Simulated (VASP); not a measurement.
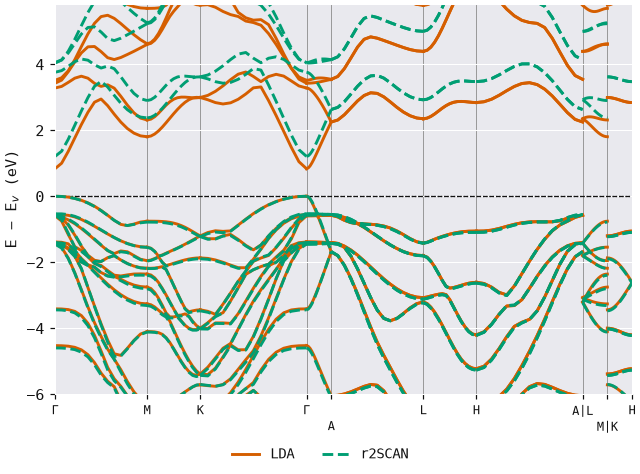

Band structures of GaN, space group P6_3mc, 8 atoms in the cell (a = 3.212 Å, c = 10.357 Å (hexagonal axes)), by two methods on the same cell. Each is counted from its own valence-band top.

What changes from one method to the other?

LDA gives a gap of 0.84 eV along the path and r2SCAN gives a gap of 1.21 eV along the path. Over the top 3 filled bands the two differ by 0.02 eV on average.

Settings. LDA: VASP PAW LDA potentials, release 64 (Ga_d, N), no spin polarisation, no spin-orbit coupling, 10×10×4 k mesh, 520 eV cutoff, Gaussian smearing of 0.02 eV (VASP 6.6.1). r2SCAN: VASP PAW PBE potentials, release 64 (Ga_d, N), no spin polarisation, no spin-orbit coupling, 10×10×4 k mesh, 520 eV cutoff, Gaussian smearing of 0.02 eV (VASP).

LDA, GGA and most meta-GGA functionals understate gaps. The usual form of GaN is wurtzite. r2SCAN: the PAW data sets were made with another functional.

Wall-clock times with 8 atoms in the input: LDA band structure, 2.1 min; r2SCAN band structure, 7.7 min. They ran on 2 MPI ranks of Intel Xeon 6975P-C (Granite Rapids). Launch command: `mpirun -np 2 vasp_std > vasp.out`. This isn't a like-for-like benchmark. The hosts were shared with other jobs, which can slow a run.
